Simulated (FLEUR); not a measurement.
# A series of single points on BP

System: BP (P6₃mc, 4 atoms in the cell).
Method: Kohn-Sham DFT of a periodic cell, PBE, all-electron, no spin polarisation (FLEUR MaX-R8.1 (later development tree)).

The 7 runs differ only in the geometry, by an even scaling of the cell at fixed fractional positions. The structure derives from a Materials Project entry.

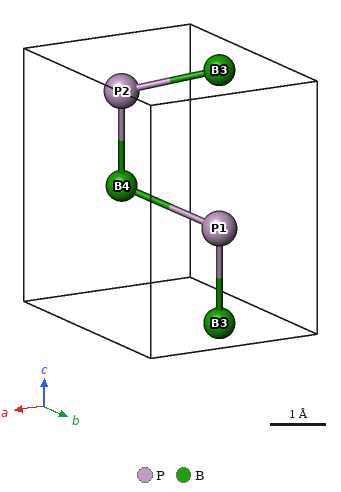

Figure 1. The structure of run 4 (ball-and-stick view of the cell of the calculation, seen at an oblique angle; atoms are numbered from 1 in the order of the input).

## Input of run 4
```
<?xml version="1.0" encoding="UTF-8" standalone="no"?>
<fleurInput fleurInputVersion="0.39">
   <comment>
      BP                                                                                                  
   </comment>
   <calculationSetup>
      <cutoffs Kmax="5.51" Gmax="17.1" GmaxXC="17.1" numbands="0"/>
      <scfLoop itmax="60" minDistance="0.00001" maxIterBroyd="15" imix="Anderson" alpha="0.05" precondParam="0.0" spinf="2.0" sdNocoIR="T"/>
      <coreElectrons ctail="T" frcor="F" kcrel="0" coretail_lmax="0"/>
      <xcFunctional name="pbe" relativisticCorrections="F"/>
      <magnetism jspins="1"/>
      <soc l_soc="F" theta="0.0" phi="0.0" spav="F"/>
      <expertModes spex="0" secvar="F"/>
      <geometryOptimization l_f="T" forcealpha="1.0" forcemix="BFGS" epsdisp="0.0005" epsforce="0.0002"/>
      <ldaU l_linMix="F" mixParam="0.05" spinf="1.0"/>
   </calculationSetup>
   <cell>
      <bzIntegration valenceElectrons="28.0" mode="hist" fermiSmearingEnergy="0.00183747">
         <kPointListSelection listName="default-1"/>
         <!-- k-points included here -->
         <xi:include xmlns:xi="http://www.w3.org/2001/XInclude" href="kpts.xml"> </xi:include>
      </bzIntegration>
      <!-- symmetry operations included here -->
      <xi:include xmlns:xi="http://www.w3.org/2001/XInclude" href="sym.xml"> </xi:include>
      <bulkLattice scale="1.0">
         <bravaisMatrix>
            <row-1>    6.0250433510088364     0.0000000000000000     0.0000000000000000</row-1>
            <row-2>   -3.0125216755989044     5.2178406009787075     0.0000000000000000</row-2>
            <row-3>    0.0000000000000000     0.0000000000000000     9.9967901506959418</row-3>
         </bravaisMatrix>
      </bulkLattice>
   </cell>
   <atomSpecies>
      <species name="Phosphorous (P)" element="P" atomicNumber="15">
         <mtSphere radius="1.78" gridPoints="609" logIncrement="0.019"/>
         <atomicCutoffs lmax="8" lnonsphr="6"/>
         <electronConfig flipSpins="F">
            <coreConfig>(1s1/2) (2s1/2)</coreConfig>
            <valenceConfig>(2p1/2) (2p3/2) (3s1/2) (3p1/2) (3p3/2)</valenceConfig>
            <stateOccupation state="(3p1/2)" spinUp="0.500000" spinDown="0.500000"/>
            <stateOccupation state="(3p3/2)" spinUp="1.000000" spinDown="1.000000"/>
         </electronConfig>
         <energyParameters s="3" p="3" d="3" f="4"/>
         <lo type="SCLO" l="1" n="2" eDeriv="0"/>
         <lo type="SCLO" l="0" n="3" eDeriv="2"/>
         <lo type="SCLO" l="2" n="3" eDeriv="2"/>
         <lo type="SCLO" l="3" n="4" eDeriv="2"/>
      </species>
      <species name="Boron (B)" element="B" atomicNumber="5">
         <mtSphere radius="1.54" gridPoints="527" logIncrement="0.019"/>
         <atomicCutoffs lmax="8" lnonsphr="6"/>
         <electronConfig flipSpins="F">
            <coreConfig>(1s1/2)</coreConfig>
            <valenceConfig>(2s1/2) (2p1/2) (2p3/2)</valenceConfig>
            <stateOccupation state="(2p1/2)" spinUp="0.166667" spinDown="0.166667"/>
            <stateOccupation state="(2p3/2)" spinUp="0.333333" spinDown="0.333333"/>
         </electronConfig>
         <energyParameters s="2" p="2" d="3" f="4"/>
         <lo type="SCLO" l="0" n="2" eDeriv="2"/>
         <lo type="SCLO" l="1" n="2" eDeriv="2"/>
         <lo type="SCLO" l="2" n="3" eDeriv="2"/>
      </species>
   </atomSpecies>
   <atomGroups>
      <atomGroup species="Phosphorous (P)">
         <relPos label="                   1">1.000/3.000 -1.000/3.000 .3745926600</relPos>
         <relPos label="                   2">-1.000/3.000 1.000/3.000 -.1254073400</relPos>
         <force calculate="T" relaxXYZ="TTT"/>
      </atomGroup>
      <atomGroup species="Boron (B)">
         <relPos label="                   3">1.000/3.000 -1.000/3.000 .0004073400</relPos>
         <relPos label="                   4">-1.000/3.000 1.000/3.000 -.4995926600</relPos>
         <force calculate="T" relaxXYZ="TTT"/>
      </atomGroup>
   </atomGroups>
   <output dos="F" band="F" slice="F">
      <checks vchk="F" cdinf="F"/>
      <bandDOS minEnergy="-.5*Htr" maxEnergy="0.5*Htr" sigma="0.015" storeEVData="T"/>
      <vacuumDOS vacdos="F" integ="F" star="F" nstars="0" locx1="0.0" locy1="0.0" locx2="0.0" locy2="0.0" nstm="0" tworkf="0.0"/>
      <unfoldingBand unfoldBand="F" supercellX="1" supercellY="1" supercellZ="1"/>
      <plotting iplot="0" polar="F">
         <plot TwoD="T" vec1="  1.0  0.0  0.0" vec2="  0.0  1.0  0.0" vec3="  0.0  0.0  1.0" zero="  0.0  0.0  0.0" file="plot"/>
      </plotting>
      <chargeDensitySlicing numkpt="0" minEigenval="0.0" maxEigenval="0.0" nnne="0" pallst="F"/>
      <specialOutput eonly="F"/>
      <moessbauerParams electricFieldGradient="T" isomerShift="T" coreHyperfine="T" valenceHyperfine="T"/>
      <magneticCircularDichroism mcd="F" energyLo="-10.0" energyUp="0.0"/>
   </output>
  <!-- We include the file relax.xml here to enable relaxations (see documentation) -->
  <xi:include xmlns:xi="http://www.w3.org/2001/XInclude" href="relax.xml"> <xi:fallback/> </xi:include>
</fleurInput>
```

Command:
```bash
inpgen -f crystal.txt -profile fastHighL; fleur_MPI
```

Lattice vectors (Å) and fractional positions of run 4:
```
   3.188316    0.000000    0.000000
  -1.594158    2.761162    0.000000
   0.000000    0.000000    5.290074
P   0.333333  0.666667  0.374593
P   0.666667  0.333333  0.874593
B   0.333333  0.666667  0.000407
B   0.666667  0.333333  0.500407
```

Run 3 has the same physical settings and fractional positions; its lattice vectors (Å) are:
```
   3.166917    0.000000    0.000000
  -1.583458    2.742630    0.000000
   0.000000    0.000000    5.254569
```

## Results, with one run withheld

```csv
run,volume per atom (Å³),"free energy per atom, from the lowest run given (meV)",gap on the mesh (eV)
1,10.944,31.52,0.91
2,11.177,15.26,1.00
3,11.410,?,?
4,11.643,0.01,1.17
5,11.876,0.00,1.22
6,12.108,4.45,1.25
7,12.341,12.95,1.28
```

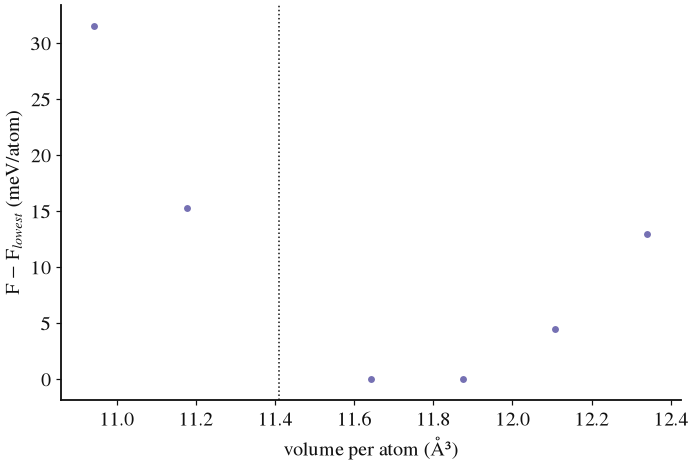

Figure 2. Free energy per atom of the runs given; the dotted line marks run 3.

Fit the runs given and predict run 3.

A cubic polynomial in V^(−2/3) (the Birch–Murnaghan form), fitted to the 6 runs given, misses them by at most 0.01 meV per atom. With x = V^(−2/3) − 0.19443 Å⁻², it reads F = −0.18389 + 749.81 x + 3.5815e+05 x² − 2.1441e+05 x³ (meV per atom). At run 3 it gives 4.93 meV per atom, and the run itself gives 4.93. The fit has its minimum at 11.759 Å³ per atom, where V d²F/dV² gives 163 GPa. Cell shape and fractional positions are held, so this is the stiffness under even scaling; the relaxed bulk modulus wasn't computed. The gap on the mesh goes, without turning, from 0.91 eV in run 1 to 1.28 eV in run 7; run 3 has 1.09 eV. These are gaps of this functional on this mesh, which can miss the band edges; they aren't the measured gap.

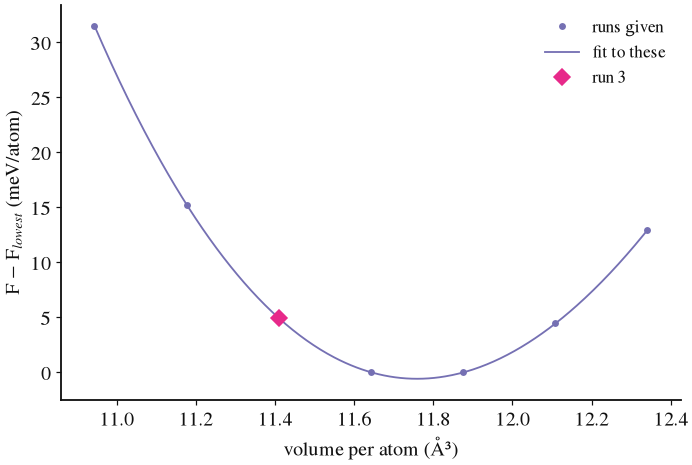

Figure 3. The fit and the withheld run.

## End of the output (run 3)
```
[...]

 Iteration:     8   Distance:       0.01376136 me/bohr^3
Nuclear radius smaller than smallest radial mesh point for atom type 2 -- skipping its core isomer shift
Nuclear radius smaller than smallest radial mesh point for atom type 2 -- skipping its isomer shift

 Iteration:     9   Distance:       0.01196144 me/bohr^3
Nuclear radius smaller than smallest radial mesh point for atom type 2 -- skipping its core isomer shift
Nuclear radius smaller than smallest radial mesh point for atom type 2 -- skipping its isomer shift

 Iteration:    10   Distance:       0.00191256 me/bohr^3
Nuclear radius smaller than smallest radial mesh point for atom type 2 -- skipping its core isomer shift
Nuclear radius smaller than smallest radial mesh point for atom type 2 -- skipping its isomer shift

 Iteration:    11   Distance:       0.00078382 me/bohr^3
Nuclear radius smaller than smallest radial mesh point for atom type 2 -- skipping its core isomer shift
Nuclear radius smaller than smallest radial mesh point for atom type 2 -- skipping its isomer shift

 Iteration:    12   Distance:       0.00060616 me/bohr^3
Nuclear radius smaller than smallest radial mesh point for atom type 2 -- skipping its core isomer shift
Nuclear radius smaller than smallest radial mesh point for atom type 2 -- skipping its isomer shift

 Iteration:    13   Distance:       0.00004212 me/bohr^3
Nuclear radius smaller than smallest radial mesh point for atom type 2 -- skipping its core isomer shift
Nuclear radius smaller than smallest radial mesh point for atom type 2 -- skipping its isomer shift

 Iteration:    14   Distance:       0.00002663 me/bohr^3
Nuclear radius smaller than smallest radial mesh point for atom type 2 -- skipping its core isomer shift
Nuclear radius smaller than smallest radial mesh point for atom type 2 -- skipping its isomer shift

 Iteration:    15   Distance:       0.00000479 me/bohr^3

 ********************************************************************
 Run finished successfully
 Stop message:
   all done
 ********************************************************************
```

Wall time of the runs with 4 atoms in the input: PBE equation of state (6 runs), 13 to 17 min each; PBE single point, 16 min. They ran on one thread of Arm Neoverse N1. This isn't a like-for-like benchmark. The hosts were shared with other jobs, which can slow a run.
